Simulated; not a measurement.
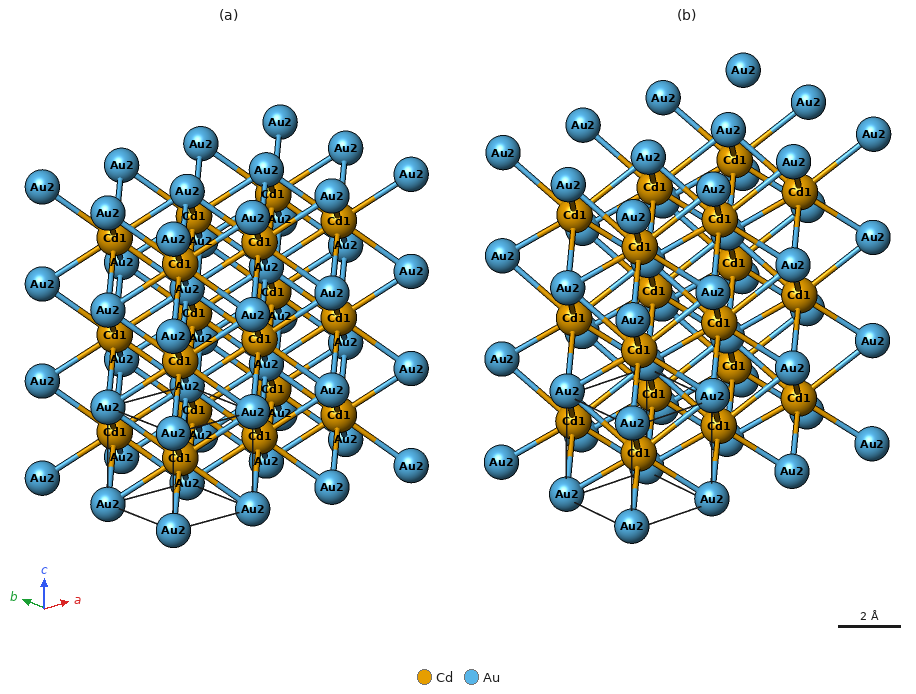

Left: a symmetric starting cell of CdAu. Right: the same structure after one change, at the same scale. A ball-and-stick model of the cell of the calculation, repeated 3 × 2 × 3 with one cell outlined, seen from a free direction.

All numbers below come from an electronic-structure code, DFT PBEsol, scalar-relativistic, plane waves, PAW. Settings: plane-wave cutoff 420 eV; k-point mesh 12 × 12 × 12; occupations gaussian; smearing width 0.1 eV; no spin polarisation.

Q: What distinguishes the right structure from the left one?

A: The cell is strained by +12.3 % along [1 1 1] and +0.3 % across it (volume +13.0 %) and atoms are displaced by 0.17 Å relative to the cell: Au2 0.17 Å along [1 1 1], Cd1 0.17 Å along [−1 −1 −1]. No relaxation follows. The starting cell wasn't computed here and needn't be at equilibrium, so the pressure needn't be due to the change alone.

Q: And its effect?

A: Among the bonded contacts that change: Au–Cd 2.893 → 2.836 to 3.586 Å. The space group (tolerance 0.01 Å) goes from Pm-3m (No. 221) to R3m (No. 160). The pressure is −8.2 GPa (not all of it need come from the change, since the unchanged cell can be under pressure at this level too). The principal stresses (compression positive) are −9.4 GPa along [1 1 1] and −7.6 GPa across it. The largest forces, 0.26 eV/Å, act on Cd1 and Au2; on Cd1 it points along [1 1 1]. The forces point straight back along the displacements (cosine −1.00).

Time and hardware: the PBEsol single point behind this (2 atoms in its input) took 26 s of wall time on one thread (processor not recorded). Command: `dft run input.yaml --threads 1 --pin off --max-ram 1331MiB --backend cpu --events-out ev --progress --plain --runs-dir out`. The program was a development build.
